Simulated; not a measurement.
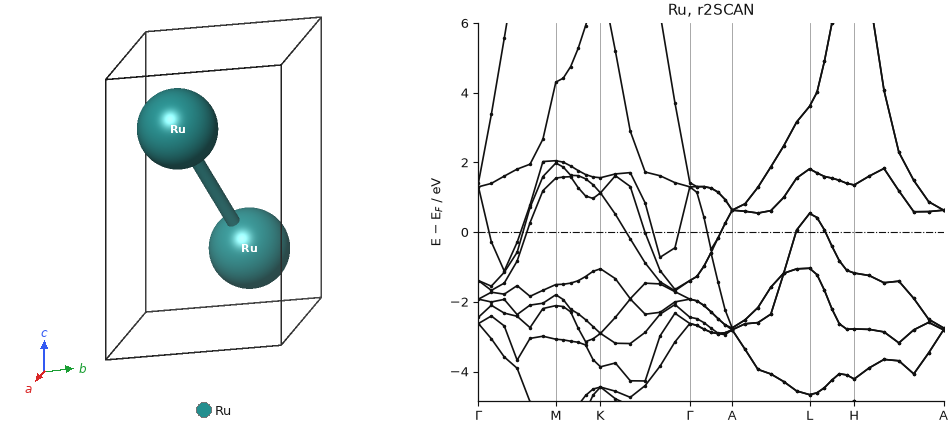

Band structure, beside the structure. Energies are counted from the Fermi level. The path runs straight from each named point to the next. The path has few k points, so lines between them are rough.

Input of the run:

```yaml
crystal:
  lattice:
    - [2.7058, 0.0, 0.0]
    - [-1.3529, 2.3432915376, 0.0]
    - [0.0, 0.0, 4.2819]
  atoms:
    - { symbol: Ru, position: [0.6666666667, 0.3333333333, 0.75] }
    - { symbol: Ru, position: [0.3333333333, 0.6666666667, 0.25] }
kpoints:
  mp_grid: { grid: [11, 11, 6] }
  band_path:
    path:
      - [0.0, 0.0, 0.0]
      - [0.5, 0.0, 0.0]
      - [0.3333333333, 0.3333333333, 0.0]
      - [0.0, 0.0, 0.0]
      - [0.0, 0.0, 0.5]
      - [0.5, 0.0, 0.5]
      - [0.3333333333, 0.3333333333, 0.5]
      - [0.0, 0.0, 0.5]
    npoints: 6
scf:
  occupations: { method: fermi_dirac, width: 0.05 }
hamiltonian:
  xc: r2scan
  pseudopotentials: { kind: all_electron, lapw: { basis_error: 0.001 } }
output:
  forces: true
  stress: true
  eigenvalues: true
```

System: hcp Ru, space group P6_3/mmc (No. 194), 2 atoms in the cell.

Computed with an electronic-structure code: r2SCAN, all-electron LAPW, no spin polarisation, no spin-orbit coupling, 11×11×6 k mesh, Fermi-Dirac smearing of 0.05 eV.

**Does this material conduct, going by its bands?**

A metal: bands cross the Fermi level along this path.

**Which levels at A lie nearest to the Fermi level?**

At A the nearest levels lie 2.75 eV below and 0.63 eV above the Fermi level.

Bands are joined in order of energy, so crossings between the computed points show as kinks or gaps.

Time and hardware: the r2SCAN band structure behind this (2 atoms in its input) needed 29 s of wall time on one thread of Arm Neoverse V1, with a peak memory of 0.44 GiB. Command: `dft run input.yaml --threads 1 --pin off --max-ram 3072MiB --backend cpu --events-out ev --progress --plain --runs-dir out`. The host was shared, so the time is rough. The program was a development build.
